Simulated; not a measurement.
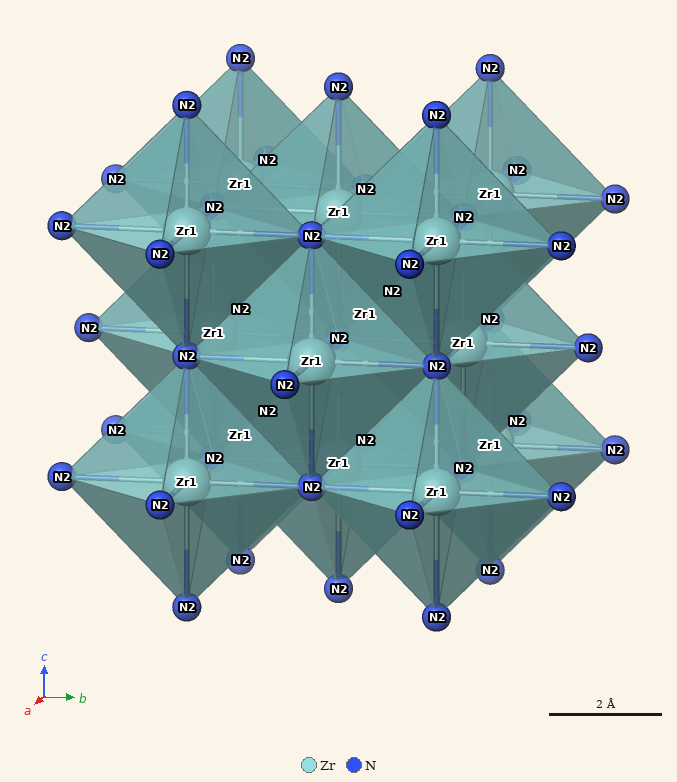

Fig. 1: The structure as given in the input (polyhedral view of the cell 4 times as large as that of the calculation, set on its symmetry axes, seen slightly off an axis; polyhedra are completed across the faces of the cell; atoms are numbered from 1 in the order of the input).

# What a change does: geometry relaxation on ZrN

System: ZrN (Fm-3m, 2 atoms in the cell).
Method of the first run: DFT LDA, scalar-relativistic, plane waves, PAW, PAW set soft_1, no spin polarisation.

The structure derives from an entry of the Crystallography Open Database. Text and figures count atoms from 1; the logs count them from 0 in places.

Input, the first run:
```yaml
crystal:
  lattice:
    - [0.0, 2.28423, 2.28423]
    - [2.28423, 0.0, 2.28423]
    - [2.28423, 2.28423, 0.0]
  atoms:
    - { symbol: Zr, position: [0.0, 0.0, 0.0] }
    - { symbol: "N", position: [0.5, 0.5, 0.5] }
basis:
  ecutwfc: 520.0
kpoints:
  mp_grid: { grid: [16, 16, 16] }
hamiltonian:
  xc: lda
  pseudopotentials: { kind: paw, paw: { folder: soft_1 } }
scf:
  occupations: { method: gaussian, width: 0.1 }
output:
  forces: true
  stress: true
  eigenvalues: true
relax:
  adjacent_minimum: "off"
  f_tol: 0.005
  max_steps: 80
  cell: { stress_tol: 0.05 }
```

Launched with:
```bash
dft run input.yaml --threads 1 --pin off --max-ram 2048MiB --backend cpu --events-out ev --progress --plain --runs-dir out
```

Hardware: 1 thread of Arm Neoverse N1, 98 GiB of memory available, shared host.

Output, shortened to warnings, some set-up lines, iterations and results (the first run):
```
Warning: [file] the record states the generating functional pbe (its physics header spells it `PBE`), which answers neither for hamiltonian.xc's functional nor for the lda family's — results may be inconsistent (PPs are generated against a specific XC)
Warning: [file] the record states the generating functional pbe (its physics header spells it `PBE`), which answers neither for hamiltonian.xc's functional nor for the lda family's — results may be inconsistent (PPs are generated against a specific XC)
Basis set: ecut = 520 eV, 645 PW (Γ)
Symmetry: 48 space group operations
k-points: 145 of 4096
Initial density: superposition of atomic densities (chi_scale 0.1, normalization cell, long waves kept (reshape's long-wave potential 0.00 eV rms))
[...]
SCF iter   1: F=—  HF=-4455.438615 eV  |F-HF|=—  |Δ(HF+E_count)|=         —  Δρ=3.99e-2  dr2=4.56e-1  ethr=3.10e-3  ⟨swp⟩=5.0  Hψ=9335  notcnv=0
SCF iter   2: F=—  HF=-4455.398033 eV  |F-HF|=—  |Δ(HF+E_count)|=   4.06e-2  Δρ=2.71e-2  dr2=2.23e-1  ethr=2.69e-3  ⟨swp⟩=1.0  Hψ=3045  notcnv=0
SCF iter   3: F=—  HF=-4455.348784 eV  |F-HF|=—  |Δ(HF+E_count)|=   4.92e-2  Δρ=1.41e-3  dr2=1.61e-4  ethr=1.31e-3  ⟨swp⟩=2.0  Hψ=2925  notcnv=0
SCF iter   4: F=—  HF=-4455.348986 eV  |F-HF|=—  |Δ(HF+E_count)|=   2.02e-4  Δρ=3.15e-4  dr2=2.67e-5  ethr=9.44e-7  ⟨swp⟩=2.0  Hψ=3489  notcnv=0  defer=2
SCF iter   5: F=—  HF=-4455.348983 eV  |F-HF|=—  |Δ(HF+E_count)|=   3.34e-6  Δρ=3.43e-5  dr2=7.63e-8  ethr=1.57e-7  ⟨swp⟩=2.4  Hψ=2700  notcnv=0  defer=13
[... 32 lines ...]
SCF iter   6: F=-4455.365331 eV  HF=-4455.365331 eV  |F-HF|=1.82e-12  |Δ(HF+E_count)|=    0.00e0  Δρ=2.36e-8  dr2=1.18e-13  ethr=1.00e-12  ⟨swp⟩=1.0  Hψ=1885  notcnv=0
SCF iter   7: F=-4455.365331 eV  HF=-4455.365331 eV  |F-HF|=1.82e-12  |Δ(HF+E_count)|=  1.82e-12  Δρ=5.07e-9  dr2=3.74e-15  ethr=1.00e-12  ⟨swp⟩=1.0  Hψ=1885  notcnv=0
SCF iter   8: F=-4455.365331 eV  HF=-4455.365331 eV  |F-HF|=0.00e0  |Δ(HF+E_count)|=  9.09e-13  Δρ=2.20e-10  dr2=3.11e-18  ethr=1.00e-12  ⟨swp⟩=2.1  Hψ=5594  notcnv=0
SCF 5 converged in 8 iterations: F = -4455.365331 eV  dr2 = 3.11e-18
relax step   5: F+E_penalty+E_count = -4455.36533138 eV  Δ(F+E_penalty+E_count) = +2.132e-5 eV  max|allowed force component| = 7.067e-30 eV/Å  Δτ_max = 0.0000 Å  P = -0.007 …
basis re-selected at this cell: Δ(F+E_penalty+E_count) = +2.132e-5 eV, ΔP = +0.001 GPa vs the last step (what re-selecting the basis moved, of the pressure what is left beyond the Pulay correction that the steps carried, after the strain that the cell walked since its last selection, with what the …
SCF converged after 8 iterations
Free energy (F): -4455.365331 eV
Harris-Foulkes:  -4455.365331 eV  (|F-HF|=0.00e0)
Internal energy: -4455.361627 eV  (E = F + TS)
E sigma→0 (E₀):  -4455.363479 eV
Entropy (-TS):   -0.003704 eV (-1.852 meV/atom)
Fermi energy:    18.053903 eV
--- Per-component energies (eV) ---
  E_band       = -17.884227
  E_kinetic    = 449.788622
  E_local      = -569.631518  (includes V_loc(G=0)·N_el)
  E_nonlocal   = 113.866146
  E_hartree    = 183.749295
  E_xc         = -215.308305
  E_vxc        = -261.221997  (∫ρ·V_xc dr)
  E_paw        = -2977.404401  (= ΣΔE_a)
  E_vpaw       = -118.184017  (= ΣTr[D̂ρ^β])
  E_aug_tail   = -0.000053  (compensation charges beyond the density's cutoff)
  E_ewald      = -1440.871857
  E_core_change = 0.450444  (= ΣΔE_core)
  E_smearing   = -0.003704  (= −TS)
  E_closure    = 0.000000  (closes the sum)
  Σ components = -4455.365331   (vs F -4455.365331, Δ=0.00e0)
--- Forces (eV/Å), atoms counted from 1 ---
  atom   1  Zr    -0.00000000     0.00000000     0.00000000
  atom   2  N      0.00000000     0.00000000     0.00000000
  max |Σ_I F_I| component: 1.11e-29 eV/Å
--- Stress (GPa, compression-positive) ---
       -0.006842       0.000000      -0.000000
       -0.000000      -0.006842       0.000000
       -0.000000      -0.000000      -0.006842
  P = ⅓ Tr σ = -0.0068 GPa (-0.068 kbar)
--- Relaxed structure (4 steps of the walk, 4 accepted, 1 SCFs on fresh bases) ---
  F+E_penalty+E_count = -4455.36533138 eV   max|allowed force component| = 7.067e-30 eV/Å   (the final SCF, on the basis selected at the relaxed cell)
  cell:  # Å, volume = 23.1661 Å³
    - [5.000828997128972e-34, 2.262598448234306, 2.262598448234306]
    - [2.262598448234306, 8.140652974430845e-34, 2.262598448234306]
    - [2.262598448234306, 2.262598448234306, -6.220931753443423e-34]
  atoms:
[...]
```

The input of the second run differs as follows (lines with − go, lines with + come):
```diff
-basis:
-  ecutwfc: 520.0
+  hubbard: { sites: [{ species: Zr, l: d, u_eff: 2.0 }], double_counting: fll }
```

How does the second run compare with the first run?

The total energies belong to different models, so their difference says nothing on which is more stable or more accurate. The volume per atom goes from 11.58 to 11.68 Å³. The SCF takes 33 iterations over all geometry steps against 32. On the same kind of shared host the second run took about 1.8 times as long.

Output, shortened to warnings, some set-up lines, iterations and results (the second run):
```
Warning: [file] the record states the generating functional pbe (its physics header spells it `PBE`), which answers neither for hamiltonian.xc's functional nor for the lda family's — results may be inconsistent (PPs are generated against a specific XC)
Warning: [file] the record states the generating functional pbe (its physics header spells it `PBE`), which answers neither for hamiltonian.xc's functional nor for the lda family's — results may be inconsistent (PPs are generated against a specific XC)
Basis set: ecut = 420 eV, 459 PW (Γ)
Symmetry: 48 space group operations
k-points: 145 of 4096
Initial density: superposition of atomic densities (chi_scale 0.1, normalization cell, long waves kept (reshape's long-wave potential 0.00 eV rms))
[...]
SCF iter   1: F=—  HF=-4453.432066 eV  |F-HF|=—  |Δ(HF+E_count)|=         —  Δρ=5.17e-2  dr2=8.55e-1  ethr=3.10e-3  ⟨swp⟩=5.0  Hψ=9344  notcnv=0
SCF iter   2: F=—  HF=-4453.294307 eV  |F-HF|=—  |Δ(HF+E_count)|=   1.38e-1  Δρ=2.63e-2  dr2=8.12e-2  ethr=3.10e-3  ⟨swp⟩=2.0  Hψ=3716  notcnv=0  defer=50
SCF iter   3: F=—  HF=-4453.303655 eV  |F-HF|=—  |Δ(HF+E_count)|=   9.35e-3  Δρ=8.77e-3  dr2=1.82e-2  ethr=4.78e-4  ⟨swp⟩=2.0  Hψ=2374  notcnv=0  defer=50
SCF iter   4: F=—  HF=-4453.303819 eV  |F-HF|=—  |Δ(HF+E_count)|=   1.64e-4  Δρ=1.07e-3  dr2=2.86e-4  ethr=1.07e-4  ⟨swp⟩=2.1  Hψ=2136  notcnv=0  defer=50
SCF iter   5: F=—  HF=-4453.303794 eV  |F-HF|=—  |Δ(HF+E_count)|=   2.52e-5  Δρ=2.34e-4  dr2=1.38e-5  ethr=1.68e-6  ⟨swp⟩=2.1  Hψ=2538  notcnv=0  defer=50
[... 37 lines ...]
SCF iter   3: F=—  HF=-4453.311596 eV  |F-HF|=—  |Δ(HF+E_count)|=  2.70e-10  Δρ=2.11e-6  dr2=8.74e-10  ethr=5.87e-12  ⟨swp⟩=2.0  Hψ=2526  notcnv=0
SCF iter   4: F=—  HF=-4453.311596 eV  |F-HF|=—  |Δ(HF+E_count)|=  1.27e-10  Δρ=3.46e-7  dr2=2.62e-11  ethr=5.14e-12  ⟨swp⟩=2.2  Hψ=2355  notcnv=0
SCF iter   5: F=-4453.311596 eV  HF=-4453.311596 eV  |F-HF|=5.46e-12  |Δ(HF+E_count)|=  2.73e-12  Δρ=1.68e-7  dr2=6.56e-12  ethr=1.00e-12  ⟨swp⟩=5.3  Hψ=6926  notcnv=0
SCF 7 converged in 5 iterations: F = -4453.311596 eV  dr2 = 6.56e-12
relax step   7: F+E_penalty+E_count = -4453.31159650 eV  Δ(F+E_penalty+E_count) = +3.926e-5 eV  max|allowed force component| = 5.259e-30 eV/Å  Δτ_max = 0.0000 Å  P = -0.001 …
basis re-selected at this cell: Δ(F+E_penalty+E_count) = +3.926e-5 eV, ΔP = -0.001 GPa vs the last step (what re-selecting the basis moved, of the pressure what is left beyond the Pulay correction that the steps carried, after the strain that the cell walked since its last selection, with what the …
SCF converged after 5 iterations
Free energy (F): -4453.311596 eV
Harris-Foulkes:  -4453.311596 eV  (|F-HF|=5.46e-12)
Internal energy: -4453.308043 eV  (E = F + TS)
E sigma→0 (E₀):  -4453.309820 eV
Entropy (-TS):   -0.003554 eV (-1.777 meV/atom)
Fermi energy:    18.206295 eV
--- Per-component energies (eV) ---
  E_band       = -19.508936
  E_kinetic    = 449.401668
  E_local      = -574.431819  (includes V_loc(G=0)·N_el)
  E_nonlocal   = 113.498758
  E_hartree    = 184.973455
  E_xc         = -215.216354
  E_vxc        = -261.097861  (∫ρ·V_xc dr)
  E_hubbard    = 2.036223  (on-site DFT+U / exact-exchange correction)
  E_vhub       = 1.224271  (the Hubbard potential's part of the band-sum identity)
  E_paw        = -2977.295898  (= ΣΔE_a)
  E_vpaw       = -118.051634  (= ΣTr[D̂ρ^β])
  E_aug_tail   = 0.000792  (compensation charges beyond the density's cutoff)
  E_ewald      = -1436.725312
  E_core_change = 0.450444  (= ΣΔE_core)
  E_smearing   = -0.003554  (= −TS)
  E_closure    = 0.000000  (closes the sum)
  Σ components = -4453.311596   (vs F -4453.311596, Δ=0.00e0)
--- Forces (eV/Å), atoms counted from 1 ---
  atom   1  Zr    -0.00000000     0.00000000    -0.00000000
  atom   2  N      0.00000000    -0.00000000    -0.00000000
  max |Σ_I F_I| component: 1.05e-29 eV/Å
--- Stress (GPa, compression-positive) ---
       -0.000892      -0.000000      -0.000000
       -0.000000      -0.000892      -0.000000
       -0.000000      -0.000000      -0.000892
  P = ⅓ Tr σ = -0.0009 GPa (-0.009 kbar)
Occupation matrices written to [file]
--- Relaxed structure (5 steps of the walk, 5 accepted, 2 SCFs on fresh bases) ---
  F+E_penalty+E_count = -4453.31159650 eV   max|allowed force component| = 5.259e-30 eV/Å   (the final SCF, on the basis selected at the relaxed cell)
  cell:  # Å, volume = 23.3672 Å³
    - [-5.8087241175009715e-33, 2.269128552161249, 2.269128552161249]
    - [2.269128552161249, -8.07616467213951e-33, 2.269128552161249]
    - [2.269128552161249, 2.269128552161249, -5.987062138652318e-33]
  atoms:
[...]
```

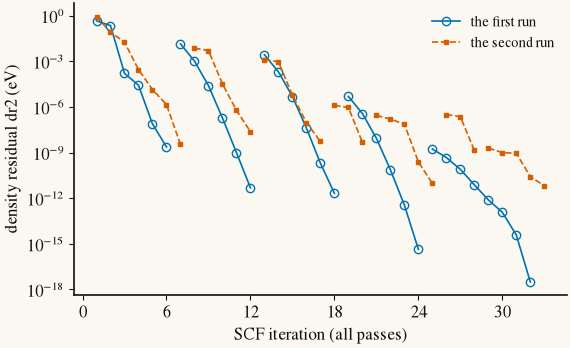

Fig. 2: Convergence of the two runs: density residual dr2 against the SCF iteration. A break in a curve parts two SCF passes. The first run takes 32 iterations in all, and the second run takes 33.

The two runs side by side:

| quantity | the first run | the second run |
| --- | --- | --- |
| outcome | converged | converged |
| free energy per atom (eV) | −2227.6827 | −2226.6558 |
| energy per atom, smearing taken to zero (eV) | −2227.6817 | −2226.6549 |
| gap on the mesh (eV) | 0.00 | 0.00 |
| pressure (GPa) | −0.01 | 0.00 |
| volume per atom (Å³) | 11.58 | 11.68 |
| largest force (eV/Å) | 0.000 | 0.000 |
| SCF iterations | 32 | 33 |
| irreducible k-points | 145 | 145 |
| wall time (shared host) | 29 s | 52 s |

For both runs: Warnings: the PAW datasets were made with another functional. The cell holds an odd number of electrons but the run has no spin polarisation.
